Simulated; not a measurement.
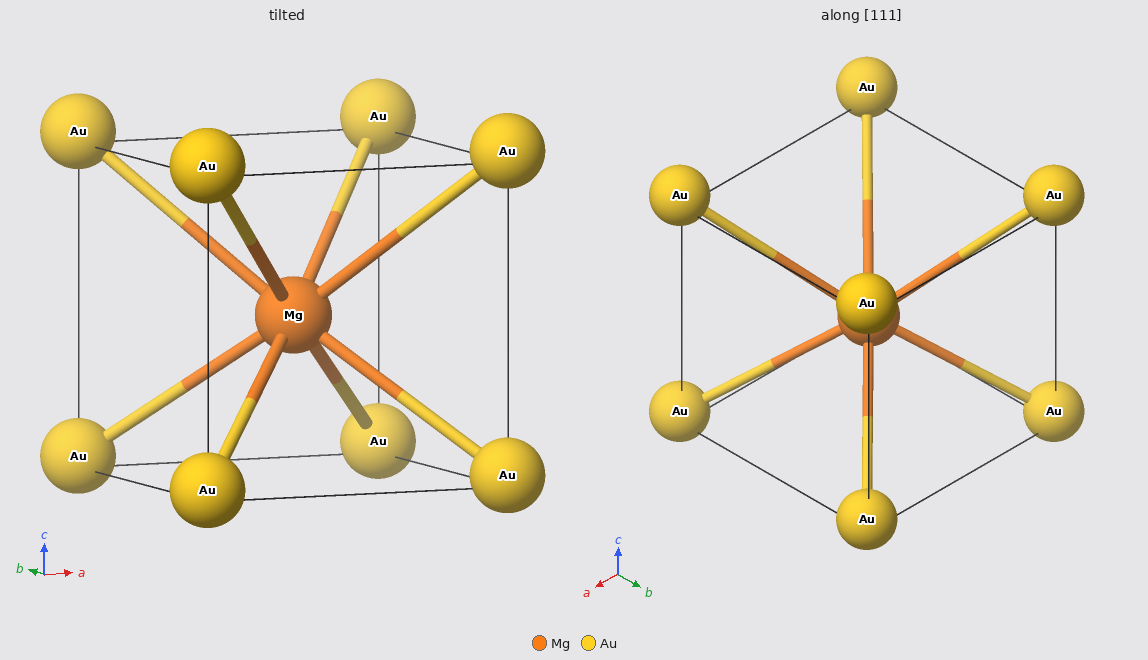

Ball-and-stick drawing of the structure, looking slightly off an axis and along [111]. The frame is the unit cell; atoms at its boundary are shown with their periodic copies. Cell: a = 3.259 Å, b = 3.259 Å, c = 3.259 Å, α = 90.00°, β = 90.00°, γ = 90.00°.

Describe the arrangement of the atoms.

The material is MgAu. There is no symmetry operation other than the lattice translations (P1). It is a distorted form of a primitive cubic structure, space group Pm-3m (No. 221) within 0.45 Å: caesium chloride (CsCl, B2) type. One cell contains 1 Mg, 1 Au, 2 atoms in all.

The cell started as a structure as deposited in the Crystallography Open Database. The cell was then strained or its atoms displaced on purpose. The program was used for an electronic-structure calculation on it.

At this level of theory the cell isn't at rest (compressed, at 5 GPa), so its distances can differ from those at equilibrium, the more so the softer the solid.

Timing: the PBE single point behind this (2 atoms in its input) needed 46 s (wall time) on one thread (processor not recorded). Launch command: `dft run input.yaml --threads 1 --pin off --max-ram 1331MiB --backend cpu --events-out ev --progress --plain --runs-dir out`. The program was a development build.
